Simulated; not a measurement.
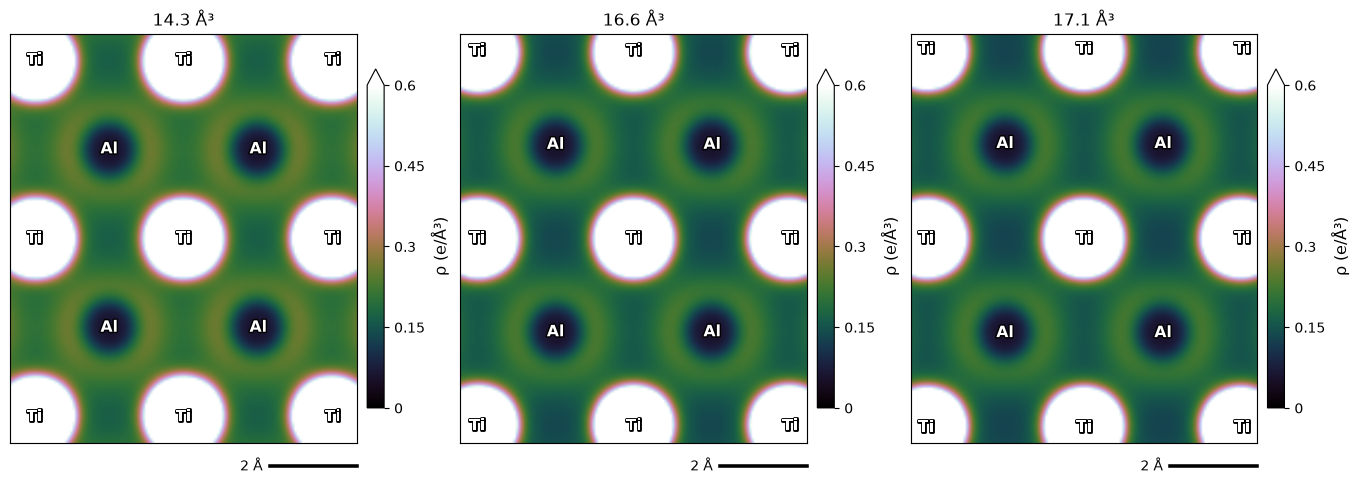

TiAl. The valence charge density (pseudo) of cells scaled evenly to different volumes (given per atom above each panel), on the (11̄0) plane of each (indices in the axes of the cell below), at one length scale and on one colour scale.

A structure from a database of computed crystals, not necessarily the ambient phase; computed without spin polarisation; PAW files of the earlier set (soft_1).

All numbers below come from DFT LDA, scalar-relativistic, plane waves, PAW.

The largest cell:

```
CELL_PARAMETERS angstrom
3.06883 0.00000 0.00000
0.00000 3.06883 0.00000
0.00000 0.00000 3.62613
ATOMIC_POSITIONS crystal
Ti 0.00000 0.00000 0.00000
Al 0.50000 0.50000 0.50000
```

| volume (Å³/atom) | Ti–Al contact in the plane (Å) | ρ at its midpoint (e/Å³) | pressure (GPa) | 
| --- | --- | --- | --- |
| 14.33 | 2.667 | 0.232 | 9.0 | 
| 15.70 | 2.750 | ? | ? | 
| 16.62 | 2.802 | 0.196 | −9.0 | 
| 17.07 | 2.828 | 0.190 | −11.3 | 

Question: What values belong in the row with question marks?

Answer: Over the known rows ln ρ falls by 1.24 per Å of Ti–Al distance (a least-squares line), which gives 0.209 e/Å³ at 2.750 Å; the calculation gives 0.209 e/Å³. For the pressure, a straight line in volume between the neighbouring rows gives −1.8 GPa; the calculation gives −3.4, lower because pressure rises ever faster on compression.

Time and hardware: 4 timed runs behind this (LDA single point; inputs of 2 atoms) needed 4.5 to 4.8 s of wall time each, on one thread of AMD EPYC 9R45 (Zen 5). Launch command: `dft run input.yaml --threads 1 --pin off --max-ram 2048MiB --backend cpu --events-out ev --progress --plain --runs-dir out`. The hosts were shared, so the times are rough. The program was a development build.
